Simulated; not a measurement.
Input file:

```
crystal:
  lattice:
    - [0.0, 5.4696766497, 5.4696766497]
    - [5.4696766497, 0.0, 5.4696766497]
    - [5.4696766497, 5.4696766497, 0.0]
  atoms:
    - { symbol: S, position: [0.3847371485, 0.3783867663, 0.3661859361] }
    - { symbol: Si, position: [0.375, 0.375, 0.875] }
    - { symbol: Si, position: [0.375, 0.875, 0.375] }
    - { symbol: Si, position: [0.375, 0.875, 0.875] }
    - { symbol: Si, position: [0.875, 0.375, 0.375] }
    - { symbol: Si, position: [0.875, 0.375, 0.875] }
    - { symbol: Si, position: [0.875, 0.875, 0.375] }
    - { symbol: Si, position: [0.875, 0.875, 0.875] }
    - { symbol: Si, position: [0.254258147, 0.2532601043, 0.2474048608] }
    - { symbol: Si, position: [0.2494136652, 0.244173599, 0.7449192033] }
    - { symbol: Si, position: [0.2541921742, 0.7485483004, 0.2465011505] }
    - { symbol: Si, position: [0.25, 0.75, 0.75] }
    - { symbol: Si, position: [0.7510038286, 0.2411690531, 0.2659446683] }
    - { symbol: Si, position: [0.75, 0.25, 0.75] }
    - { symbol: Si, position: [0.75, 0.75, 0.25] }
    - { symbol: Si, position: [0.75, 0.75, 0.75] }
  host:
    lattice:
      - [0.0, 2.7348383248, 2.7348383248]
      - [2.7348383248, 0.0, 2.7348383248]
      - [2.7348383248, 2.7348383248, 0.0]
    atoms:
      - { symbol: Si, position: [0.75, 0.75, 0.75] }
      - { symbol: Si, position: [0.5, 0.5, 0.5] }
basis:
  ecutwfc: 420
  xc_grid: 2
kpoints:
  mp_grid: { grid: [2, 2, 2], shift: [0.0, 0.0, 0.0] }
hamiltonian:
  xc: pbe
scf:
  occupations: { method: gaussian, width: 0.01 }
output:
  forces: true
  stress: false
  eigenvalues: true
  charged_corrections:
    defect_position: [0.375, 0.375, 0.375]
    epsilon: [[12.9813, 0.0, 0.0], [0.0, 12.9813, 0.0], [0.0, 0.0, 12.9813]]
  write_density: true
  write_potential: true
  elf: true
  volumetric_format: npy
relax:
  adjacent_minimum: "off"
  f_tol: 0.025
  max_steps: 45
```

Command:

```sh
dft run input.yaml --threads 2 --pin off --max-ram 5120MiB --backend cpu --events-out ev --progress --plain --runs-dir out
```

The fields are those of the run's last geometry, not of the input's.

Method: DFT PBE, scalar-relativistic, plane waves, PAW.

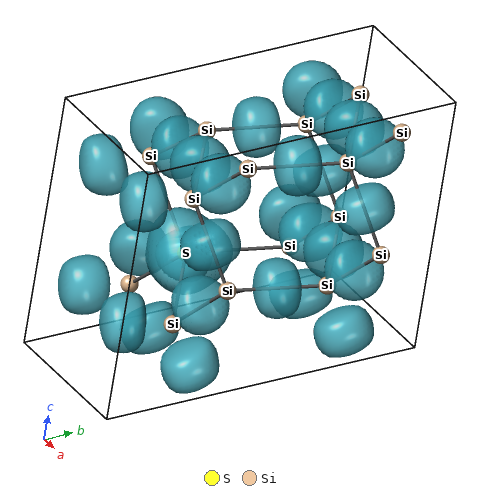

Si₁₅S (cell with a defect). Isosurface of the ELF at 0.8 (cyan), seen slightly off an axis. Core shells and regions of very low density are left out. Sticks mark near contacts.

In a PAW calculation such maps are meaningful between the atoms, not at the nuclei.

**Describe the localisation domains.**

The surface consists of 28 regions between bonded Si–Si atoms (shared pairs) and one region wrapped around S (its valence shell), counted in one cell of 16 atoms. Regions shared between cells count once.

Values along some short contacts:
Si–Si (2.34 Å): the ELF peaks at about 0.95 between the atoms: a covalent bond. Si–S (2.47 Å): the ELF peaks at about 0.90 between the atoms, as expected for a shared electron pair.

Cost: a run of the PBE relaxation behind this (16 atoms in its input) took 19 s of wall time on 2 threads of Arm Neoverse V1, with a peak memory of 0.62 GiB. The machine was shared with other jobs. The program was a development build.
